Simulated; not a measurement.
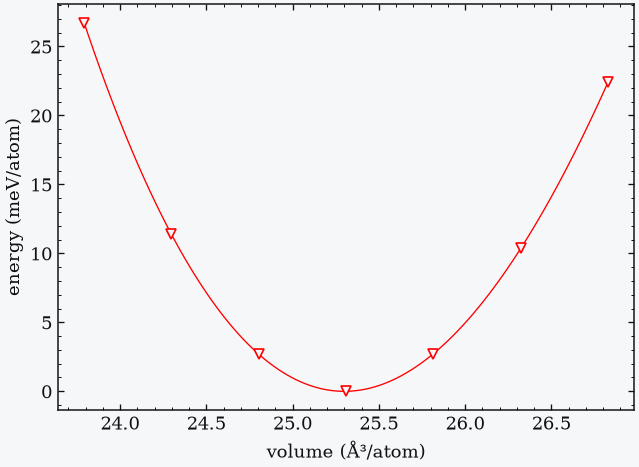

Plotted: energy against volume for ZrSeS, space group P3m1 (No. 156).

Cell as given: a = 3.750 Å, b = 3.750 Å, c = 6.235 Å, α = 90.00°, β = 90.00°, γ = 120.00°; 3 atoms.

How it was computed, with an electronic-structure code: plane-wave DFT, no spin polarisation; energies at scaled volumes of the given cell, shape and fractions fixed, counted from the fit's minimum, third-order Birch-Murnaghan fit. Level: r2SCAN.

k mesh 8×8×5; occupations Fermi–Dirac; smearing width 0.05 eV; potentials built-in PAW; wave cutoff 500 eV; density cutoff 2000 eV.

This calculation gives: equilibrium volume 25.30 Å³/atom and bulk modulus 85.9 GPa.

Now the level changes from r2SCAN to LDA. The second calculation uses wave cutoff 420.0 eV. What happens?

The equilibrium volume falls from 25.30 to 23.99 Å³/atom (−5.2 %) and the bulk modulus rises from 85.9 to 91.4 GPa (+6.4 %).

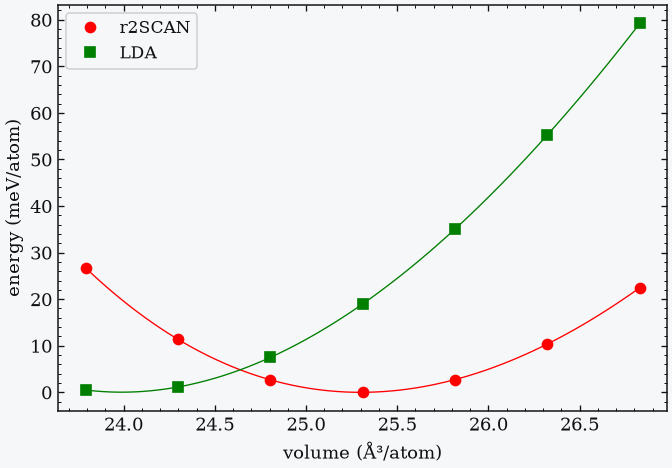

The two results together.

For both, limits of the calculation: the atomic fractions, and in a volume scan the shape, are frozen while scaling, which makes layered, chain and framework solids too stiff.

V0 and the bulk modulus come from third-order Birch–Murnaghan fits.

Wall time of the runs with 3 atoms in the input: LDA single point (7 runs), 3.5 to 5.1 s each; r2SCAN single point (7 runs), 7 to 9.5 s each; LDA equation of state, 28 s; r2SCAN equation of state, 57 s. They ran on 2 threads of Arm Neoverse V2. The times give a sense of scale, and aren't a controlled comparison. The hosts were shared, and the program was a development build.
